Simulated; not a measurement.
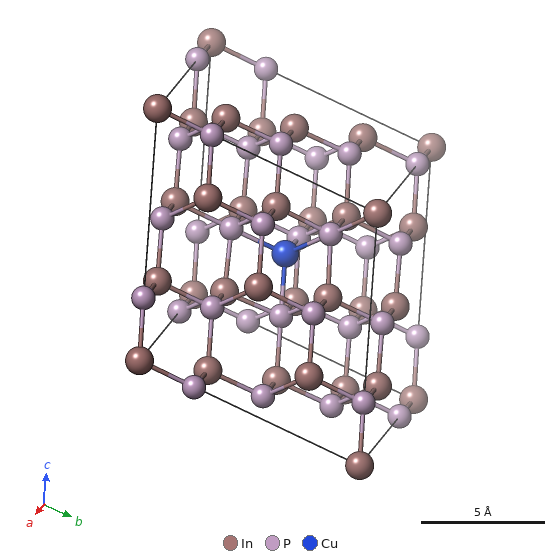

Ball-and-stick representation of a periodic structure, projected slightly off an axis. Atoms at the boundary of the supercell (the box) are drawn once for each face, edge or corner they touch. The host is InP, in a cell of 32 sites, and the cell carries a charge of +1.

Identify the point defect.

An interstitial copper atom. It is bonded to four P in a tetrahedral arrangement at about 2.5 Å.

Electronic-structure method: DFT PBE, scalar-relativistic, plane waves, PAW. Parameters: E_cut = 420 eV, a 2×2×2 mesh of k-points, Gaussian smearing of 0.02 eV, collinear spins.

Is the defect magnetic?

No net moment in this solution.

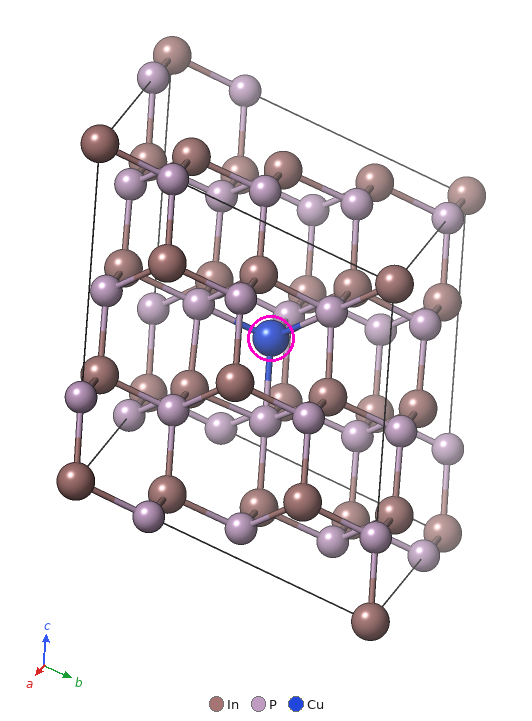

The same cell with a ring at the defect's site.

The atoms were relaxed in the host's cell with DFT PBE, scalar-relativistic, plane waves, PAW.

Time and hardware: the PBE relaxation behind this (33 atoms in its input) took 6.2 min of wall time on 4 threads of Arm Neoverse V1, with a peak memory of 3.4 GiB. The machine was shared, so the time is rough. The program was a development build.
